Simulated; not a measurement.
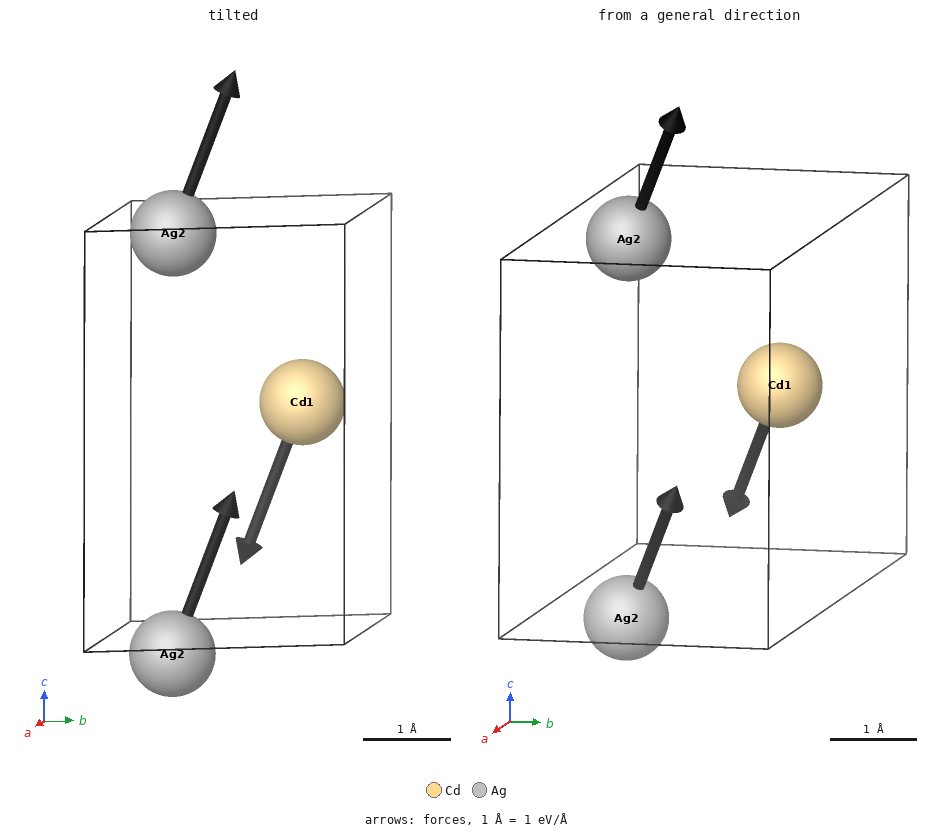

The figure gives a spheres-only picture of the atoms, viewed slightly off an axis and from a general direction. The cell (the run's own, in a reduced setting) is drawn as a box. The arrows are the computed forces on the atoms.

System: CdAg. The numbers come from DFT PBEsol, scalar-relativistic, plane waves, PAW, using a plane-wave cutoff of 420 eV, k-points about 0.17 Å⁻¹ apart, Gaussian smearing of 0.1 eV, no spin polarisation.

> Is the structure at rest?

No. The atoms still feel forces of up to about 1.6 eV/Å, far above a usual threshold of 0.01 to 0.03 eV/Å.

> Find the atom with the largest force.

Cd1 and Ag2, about 1.6 eV/Å.

The structure comes from a structure listed in the Materials Project. The cell was then strained or its atoms displaced on purpose. A calculation with the program used it as input.

The PBEsol single point behind this (2 atoms in its input) took 32 s of wall time on one thread (processor not recorded). The program was a development build.
